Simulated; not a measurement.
# Single-point calculation, with input and output: CNO

- system: CNO (6 atoms in the cell)
- method: DFT r2SCAN, scalar-relativistic, plane waves, PAW, spin-polarised

The structure derives from a Materials Project entry. Figures and captions count atoms from 1; the log counts them from 0 in places.

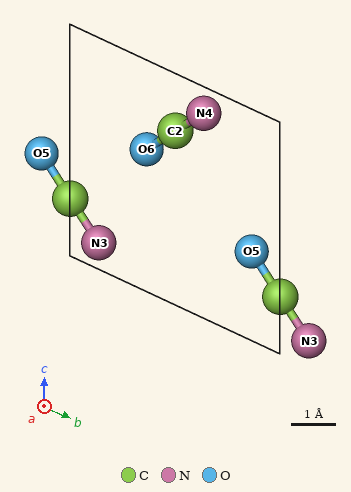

**Figure 1.** The input geometry (ball-and-stick view of the cell of the calculation, along the a axis; atoms are numbered from 1 in the order of the input). An atom can appear more than once, as a periodic image. Near neighbours in the periodic cell (some may lie outside the picture): C has 1 N at 1.20 Å and 1 O at 1.23 Å; N has 1 C at 1.20 Å; O has 1 C at 1.23 Å.

## Input file
```yaml
crystal:
  lattice:
    - [-3.701344, 3.166629, 3.17163]
    - [3.701344, -3.166629, 3.17163]
    - [3.701344, 3.166629, -3.17163]
  atoms:
    - { symbol: C, position: [0.749845, 0.002305, 0.24754], spin: 1.0 }
    - { symbol: C, position: [0.754765, 0.502305, 0.75246], spin: 1.0 }
    - { symbol: "N", position: [0.752495, 0.13779, 0.114705], spin: 1.0 }
    - { symbol: "N", position: [0.023085, 0.63779, 0.885295], spin: 1.0 }
    - { symbol: O, position: [0.75124, 0.866038, 0.385202], spin: 1.0 }
    - { symbol: O, position: [0.480836, 0.366038, 0.614798], spin: 1.0 }
magnetization:
  spin_polarized: true
basis:
  ecutwfc: 500
  fft_grid_basis: typed
kpoints:
  mp_grid: { grid: [6, 6, 6] }
hamiltonian:
  xc: r2scan
  pseudopotentials: { kind: paw }
scf:
  occupations: { method: gaussian, width: 0.1 }
output:
  forces: true
  stress: true
  eigenvalues: true
  bader: true
  write_density: true
  volumetric_format: npy
  populations: true
```

Run on 2 threads of Arm Neoverse N1, 98 GiB of memory available, shared host.

Run as:
```bash
dft run input.yaml --threads 2 --pin off --max-ram 4096MiB --backend cpu --events-out ev --progress --plain --runs-dir out
```

## The program's output
```
Engine: dft, aarch64-unknown-linux-gnu
Pseudopotentials: kind: paw
Pseudopotential: C, paw, valence charge 4, recommended cutoff 500 eV (meta_gga), C.paw
Pseudopotential: N, paw, valence charge 5, recommended cutoff 500 eV (meta_gga), N.paw
Pseudopotential: O, paw, valence charge 6, recommended cutoff 500 eV (meta_gga), O.paw
Functional definition: r2SCAN
  parameter k0 = 0.174
  parameter k1 = 0.065
  parameter a1 = 4.9479
  exchange = r2scan_x(k0 = k0, k1 = k1, a1 = a1)
  correlation = r2scan_c
Crystal: 6 atoms, lattice volume = 148.696 Å³
Basis set: ecut = 500 eV, 3841 PW (Γ), exchange–correlation on 180×180×180 points (64 copies of the dense FFT grid, shifted against one another)
Bands: 24, of which v1, the nominal top of the filled ones, is band 15 counted from 1 (14 counted from 0)
Symmetry: 4 space group operations
Space group: Ima2 (ITA 46), of the structure as read, at distance tolerance 5.3e-5 Å
Magnetic group: BNS 46.241 (UNI 339), of the structure as read, at distance tolerance 5.3e-5 Å
k-points: 46 of 216 (time reversal used)
Non-local potential: C, projectors of the file, l = 0: 2, l = 1: 2, l = 2: 1
Non-local potential: N, projectors of the file, l = 0: 2, l = 1: 2, l = 2: 1
Non-local potential: O, projectors of the file, l = 0: 2, l = 1: 2, l = 2: 1
PAW form: soft (Blöchl's): semilocal exchange-correlation on the pseudo side does not see the compensation charge
PAW frozen core: C, regenerated for the run's functional (the file was generated under x = pbe(κ = 0.804, μ = 0.2195149727645171), c = pbe(β = 0.06672455060314922))
PAW frozen core: N, regenerated for the run's functional (the file was generated under x = pbe(κ = 0.804, μ = 0.2195149727645171), c = pbe(β = 0.06672455060314922))
PAW frozen core: O, regenerated for the run's functional (the file was generated under x = pbe(κ = 0.804, μ = 0.2195149727645171), c = pbe(β = 0.06672455060314922))
PAW one-centre angular grid: C, 302 points (default); XC on 239 of its mesh's 2573 points in the sphere
PAW one-centre angular grid: N, 302 points (default); XC on 160 Gauss nodes
PAW one-centre angular grid: O, 302 points (default); XC on 160 Gauss nodes
Initial density: superposition of atomic densities (chi_scale 0.1, normalization cell, long waves kept (reshape's long-wave potential 0.18 eV rms))
Starting moments: Σ|m| = 6 μB on 6 of 6 sites
Initial wavefunctions: pseudopotential atomic-orbital guess
Functional: x = r2scan, c = r2scan; τ floored in thin density (d = 2e-4 eV/Å³)
SCF iter   1: F=—  HF=-2403.315969 eV  |F-HF|=—  |Δ(HF+E_count)|=         —  Δρ=6.52e-2 (↑4.30e-2 ↓6.52e-2)  dr2=1.18e1  dr2_τ=4.36e-1  dr2_m=1.76e0  M=2.000 μB ∫|m|=2.073 μB  β_m=0.30  ethr=3.10e-3  ⟨swp⟩=6.0  Hψ=10656  notcnv=0
preconditioner: auto → none  [metal: Δε(μ)=0.001 eV  Ē_g=11.821 eV  σ=0.100 eV  W_gap=0.00  n_scr=18 (ndim 8)  ℏωp=14.3 eV  f_vac=0.316  D(μ)=15.50/eV (n_scr^D=192)  sad-step TF]
SCF iter   2: F=—  HF=-2402.162557 eV  |F-HF|=—  |Δ(HF+E_count)|=    1.15e0  Δρ=4.35e-2 (↑2.58e-2 ↓4.35e-2)  dr2=2.99e0  dr2_τ=5.07e-2  dr2_m=9.02e-1  M=2.000 μB ∫|m|=2.071 μB  β_m=0.30  ethr=3.10e-3  ⟨swp⟩=3.0  Hψ=5018  notcnv=0  defer=233  κ⁻¹=1.0e0(r=1)
SCF iter   3: F=—  HF=-2401.936820 eV  |F-HF|=—  |Δ(HF+E_count)|=   2.26e-1  Δρ=2.76e-2 (↑1.80e-2 ↓2.76e-2)  dr2=6.13e-1  dr2_τ=1.08e-2  dr2_m=5.02e-1  M=2.000 μB ∫|m|=2.094 μB  β_m=0.30  ethr=3.10e-3  ⟨swp⟩=2.8  Hψ=4420  notcnv=0  defer=235  κ⁻¹=8.8e-2(r=2)
SCF iter   4: F=—  HF=-2402.097083 eV  |F-HF|=—  |Δ(HF+E_count)|=   1.60e-1  Δρ=1.83e-2 (↑1.42e-2 ↓1.83e-2)  dr2=9.08e-2  dr2_τ=3.86e-3  dr2_m=3.12e-1  M=2.000 μB ∫|m|=2.123 μB  β_m=0.30  ethr=2.04e-3  ⟨swp⟩=2.8  Hψ=4190  notcnv=0  defer=237  κ⁻¹=7.7e-3(r=3)
SCF iter   5: F=—  HF=-2402.277886 eV  |F-HF|=—  |Δ(HF+E_count)|=   1.81e-1  Δρ=1.66e-2 (↑1.07e-2 ↓1.66e-2)  dr2=6.08e-2  dr2_τ=2.04e-3  dr2_m=2.26e-1  M=2.000 μB ∫|m|=2.168 μB  β_m=0.30  ethr=3.03e-4  ⟨swp⟩=2.6  Hψ=4060  notcnv=0  defer=239  κ⁻¹=1.6e-3(r=4)
SCF iter   6: F=—  HF=-2402.423976 eV  |F-HF|=—  |Δ(HF+E_count)|=   1.46e-1  Δρ=1.68e-2 (↑7.89e-3 ↓1.68e-2)  dr2=8.25e-2  dr2_τ=1.86e-3  dr2_m=1.78e-1  M=2.000 μB ∫|m|=2.221 μB  β_m=0.30  ethr=2.03e-4  ⟨swp⟩=2.2  Hψ=3392  notcnv=0  defer=239  κ⁻¹=1.9e-4(r=5)
SCF iter   7: F=—  HF=-2402.570632 eV  |F-HF|=—  |Δ(HF+E_count)|=   1.47e-1  Δρ=2.01e-2 (↑7.18e-3 ↓2.01e-2)  dr2=2.97e-1  dr2_τ=3.32e-3  dr2_m=1.16e-1  M=2.000 μB ∫|m|=2.260 μB  β_m=1.20  ethr=2.03e-4  ⟨swp⟩=2.1  Hψ=3454  notcnv=0  defer=239
Mixer restart at iter 7: flushing history
spin-set hold released at iteration 7 (site moments contracting): the magnetisation degrees of freedom join the quasi-Newton model from the next iteration; the mixer history was flushed
SCF iter   8: F=—  HF=-2402.739016 eV  |F-HF|=—  |Δ(HF+E_count)|=   1.68e-1  Δρ=8.78e-3 (↑8.27e-3 ↓8.78e-3)  dr2=1.43e-1  dr2_τ=1.37e-3  dr2_m=3.39e-3  M=2.000 μB ∫|m|=2.387 μB  β_m=1.20  ethr=2.03e-4  ⟨swp⟩=2.1  Hψ=4439  notcnv=0  defer=236  κ⁻¹=1.0e0(r=1)
SCF iter   9: F=—  HF=-2402.753033 eV  |F-HF|=—  |Δ(HF+E_count)|=   1.40e-2  Δρ=4.81e-3 (↑4.45e-3 ↓4.81e-3)  dr2=4.13e-2  dr2_τ=5.65e-4  dr2_m=5.03e-4  M=2.000 μB ∫|m|=2.443 μB  β_m=1.20  ethr=2.03e-4  ⟨swp⟩=2.5  Hψ=4314  notcnv=0  defer=235  κ⁻¹=2.2e-1(r=2)
SCF iter  10: F=—  HF=-2402.757108 eV  |F-HF|=—  |Δ(HF+E_count)|=   4.08e-3  Δρ=9.79e-4 (↑9.79e-4 ↓7.93e-4)  dr2=9.21e-4  dr2_τ=8.10e-5  dr2_m=2.40e-4  M=2.000 μB ∫|m|=2.471 μB  β_m=1.20  ethr=1.38e-4  ⟨swp⟩=2.6  Hψ=3634  notcnv=0  defer=235  κ⁻¹=3.0e-2(r=3)
SCF iter  11: F=—  HF=-2402.759633 eV  |F-HF|=—  |Δ(HF+E_count)|=   2.52e-3  Δρ=3.72e-4 (↑3.72e-4 ↓3.27e-4)  dr2=1.46e-4  dr2_τ=9.30e-6  dr2_m=2.19e-5  M=2.000 μB ∫|m|=2.460 μB  β_m=1.20  ethr=3.07e-6  ⟨swp⟩=2.0  Hψ=3301  notcnv=0  defer=234  κ⁻¹=1.9e-3(r=4)
SCF iter  12: F=—  HF=-2402.760208 eV  |F-HF|=—  |Δ(HF+E_count)|=   5.76e-4  Δρ=1.59e-4 (↑1.37e-4 ↓1.59e-4)  dr2=3.19e-5  dr2_τ=1.25e-6  dr2_m=5.38e-7  M=2.000 μB ∫|m|=2.454 μB  β_m=1.20  ethr=4.85e-7  ⟨swp⟩=2.0  Hψ=3265  notcnv=0  defer=234  κ⁻¹=2.5e-4(r=5)
SCF iter  13: F=—  HF=-2402.760377 eV  |F-HF|=—  |Δ(HF+E_count)|=   1.68e-4  Δρ=9.50e-5 (↑8.16e-5 ↓9.50e-5)  dr2=1.03e-5  dr2_τ=4.99e-7  dr2_m=2.92e-7  M=2.000 μB ∫|m|=2.454 μB  β_m=1.20  ethr=1.06e-7  ⟨swp⟩=2.5  Hψ=3339  notcnv=0  defer=234  κ⁻¹=4.1e-5(r=6)
SCF iter  14: F=—  HF=-2402.760436 eV  |F-HF|=—  |Δ(HF+E_count)|=   5.99e-5  Δρ=2.98e-5 (↑2.10e-5 ↓2.98e-5)  dr2=9.98e-7  dr2_τ=4.40e-8  dr2_m=2.09e-7  M=2.000 μB ∫|m|=2.454 μB  β_m=1.20  ethr=3.42e-8  ⟨swp⟩=2.0  Hψ=3262  notcnv=0  defer=234  κ⁻¹=5.6e-6(r=7)
SCF iter  15: F=—  HF=-2402.760441 eV  |F-HF|=—  |Δ(HF+E_count)|=   4.38e-6  Δρ=8.53e-6 (↑7.34e-6 ↓8.53e-6)  dr2=1.38e-7  dr2_τ=3.21e-9  dr2_m=2.70e-9  M=2.000 μB ∫|m|=2.454 μB  β_m=1.20  ethr=3.33e-9  ⟨swp⟩=2.0  Hψ=3353  notcnv=0  defer=234  κ⁻¹=1.2e-6(r=8)
SCF iter  16: F=-2402.760441 eV  HF=-2402.760441 eV  |F-HF|=1.05e-7  |Δ(HF+E_count)|=   4.03e-7  Δρ=3.44e-6 (↑3.44e-6 ↓3.37e-6)  dr2=2.14e-8  dr2_τ=7.04e-10  dr2_m=4.23e-10  M=2.000 μB ∫|m|=2.454 μB  ethr=3.33e-10  ⟨swp⟩=11.1  Hψ=10903  notcnv=0
SCF 1 converged in 16 iterations: F = -2402.760441 eV  dr2 = 2.14e-8
  greatest PAW one-centre occupation: 0.889 electrons in one spin orbital (limit 2), on the O atom at site 5 (counted from 0), in its partial waves of l = 0
```

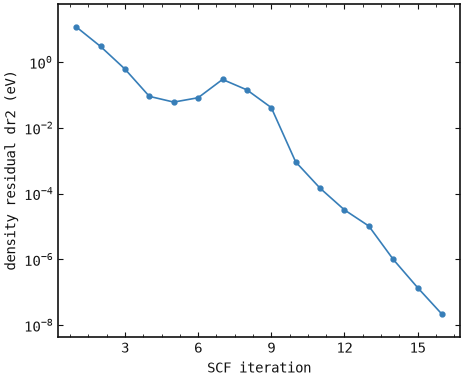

**Figure 2.** Convergence of the self-consistent field: density residual dr2 against the SCF iteration. The residual comes down, with one marked jump up, by a factor of about 4, at step 7.

```
this state was not tested for a lower state beside it, because the mixer in use, unlike msr1, does not test its closes by its own steps (another_mixer; see scf.mixing.algorithm and scf.lower_state_search)
SCF converged after 16 iterations
Magnetization: 2.0000 μB (16.0000 up, 14.0000 down)
Absolute magnetization: 2.4565 μB (∫|ρ↑−ρ↓|, with the PAW one-centre terms)
Spin contamination: 0.0357 ħ² per cell (⟨S²⟩ above its minimum at these occupations)
Per-site moments (μB) at R_I (Å): [(-0.028563670961268064, 0.4960895338361354), (-0.028563670961268082, 0.49608953383613563), (0.2427225341266981, 0.4960895338361354), (0.2427225341266983, 0.49608953383613563), (0.22969800067248883, 0.50642976785832), (0.2296980006724888, 0.50642976785832)]
Free energy (F): -2402.760441 eV
Harris-Foulkes:  -2402.760441 eV  (|F-HF|=1.05e-7)
Internal energy: -2402.760441 eV  (E = F + TS)
E sigma→0 (E₀):  -2402.760441 eV
Fermi energy:    -3.691387 eV
--- Per-component energies (eV) ---
  E_band       = -352.300992
  E_kinetic    = 770.172676
  E_local      = -2556.729155  (includes V_loc(G=0)·N_el)
  E_nonlocal   = 244.843766
  E_hartree    = 888.741676
  E_xc         = -347.610972
  E_vxc        = -497.413922  (∫ρ·V_xc dr)
  E_paw        = -777.981568  (= ΣΔE_a)
  E_vpaw       = -124.889378  (= ΣTr[D̂ρ^β])
  E_aug_tail   = 0.001997  (compensation charges beyond the density's cutoff)
  E_vtau       = 34.231055  (kinetic-family band-sum trace: ∫τ·v_τ [+ j·A + Jᵃ·Aᵃ] dr)
  E_ewald      = -624.026303
  E_core_change = -0.172558  (= ΣΔE_core)
  E_smearing   = -0.000000  (= −TS)
  E_closure    = -0.000000  (closes the sum)
  Σ components = -2402.760441   (vs F -2402.760441, Δ=0.00e0)
--- Forces (eV/Å), atoms counted from 1 ---
  atom   1  C      0.00000000     3.23411469    -3.21579234
  atom   2  C      0.00000000    -3.23411469    -3.21579234
  atom   3  N      0.00000000    -0.73554430     0.73551408
  atom   4  N      0.00000000     0.73554430     0.73551408
  atom   5  O      0.00000000    -2.50186922     2.48026584
  atom   6  O      0.00000000     2.50186922     2.48026584
  max |Σ_I F_I| component: 2.48e-5 eV/Å
--- Stress (GPa, compression-positive) ---
       -0.265844       0.000000       0.000000
        0.000000      -3.666619       0.000000
        0.000000       0.000000      -3.620523
  P = ⅓ Tr σ = -2.5177 GPa (-25.177 kbar)
--- Band table (eV; the first three rows and the last of 92) ---
  k-point 0 ↑: bands = ["-26.0615", "-26.0072", "-21.6940", "-21.6453", "-10.6262", "-10.5563", "-9.0373", "-9.0346", "-8.4880", "-8.1679", "-7.2340", "-7.2261", "-5.8496", "-5.4692", "-4.6280", "-4.5620", "2.3656", "3.5703", "3.6273", "3.8773", "4.3767", "7.7383", "8.0134", "8.0577"]
  k-point 1 ↑: bands = ["-26.0590", "-26.0094", "-21.6949", "-21.6448", "-10.6253", "-10.5612", "-9.0413", "-9.0191", "-8.4734", "-8.1968", "-7.2420", "-7.2306", "-5.8271", "-5.4948", "-4.6166", "-4.5450", "2.6067", "3.5257", "3.6482", "3.8785", "4.3013", "7.1141", "7.5538", "7.8777"]
  k-point 2 ↑: bands = ["-26.0532", "-26.0147", "-21.6967", "-21.6440", "-10.6225", "-10.5717", "-9.0380", "-8.9995", "-8.4297", "-8.2694", "-7.2571", "-7.2402", "-5.7643", "-5.5637", "-4.5960", "-4.5085", "3.2844", "3.4687", "3.6651", "3.9005", "4.1355", "5.7600", "7.2772", "7.6157"]
  k-point 45 ↓: bands = ["-25.4419", "-25.4221", "-20.5375", "-20.5368", "-10.2486", "-10.1688", "-8.5313", "-7.9475", "-7.8432", "-7.8217", "-6.6412", "-6.6229", "-4.1379", "-4.0468", "-3.3591", "-2.7098", "3.9303", "3.9459", "4.5056", "4.7865", "5.0912", "5.2754", "6.2305", "7.2191"]
--- Löwdin populations: 6 sites ---
  site symbol       q [e]    m [muB]
     0      C      3.4154    -0.1154
     1      C      3.4154    -0.1154
     2      N      5.1682     0.6647
     3      N      5.1682     0.6647
     4      O      6.1911     0.4396
     5      O      6.1911     0.4396
  spilling = 0.015012 (of n_electrons = 30.000000)
--- Bader charges: 6 sites ---
  site symbol  charge [e]  shift [e]    m [muB]
     0      C      1.9510     0.0111    -0.0608
     1      C      1.9510     0.0111    -0.0608
     2      N     -0.9890     0.0073     0.6753
     3      N     -0.9890     0.0073     0.6753
     4      O     -0.9620     0.0038     0.3855
     5      O     -0.9620     0.0038     0.3855
  estimated error of the sums over rays = 2.5e-4 e
```

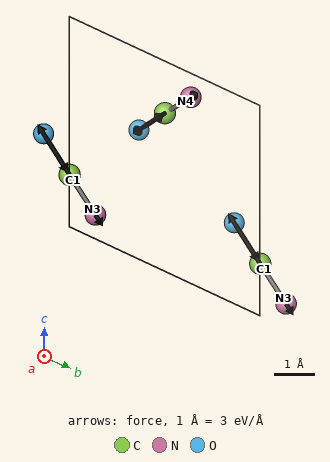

**Figure 3.** Forces on the atoms as black arrows (ball-and-stick view of the cell of the calculation, along the a axis; atoms are numbered from 1 in the order of the input). The largest act on C1, C2 (4.56 eV/Å); O5, O6 (3.52 eV/Å). The geometry is not a stationary point of this energy.

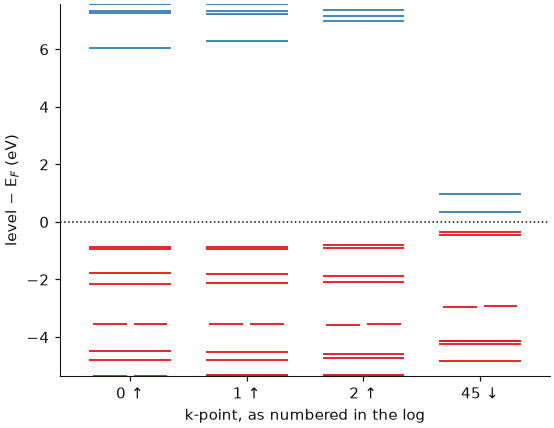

**Figure 4.** Kohn–Sham levels near the Fermi level (dotted) at the few k-points that the log prints; levels within 0.02 eV of each other stand side by side. Among these points the highest filled and lowest empty levels are 0.69 eV apart, which is the gap on the mesh.

## Results in brief

```json
{"quantity": "outcome", "value": "converged"}
{"quantity": "electrons treated", "value": "30"}
{"quantity": "free energy", "value": "−2402.7604 eV"}
{"quantity": "Fermi energy", "value": "−3.691 eV"}
{"quantity": "gap on the k-point mesh", "value": "0.69 eV"}
{"quantity": "net moment of the cell", "value": "2.00 μB"}
{"quantity": "integrated absolute moment", "value": "2.46 μB"}
{"quantity": "largest force (length of the vector)", "value": "4.561 eV/Å"}
{"quantity": "wall time", "value": "2.7 min (CPU time 5.3 min)"}
{"quantity": "peak memory", "value": "0.88 GiB"}
```

## Remarks

The program warns: no lower state was ruled out.
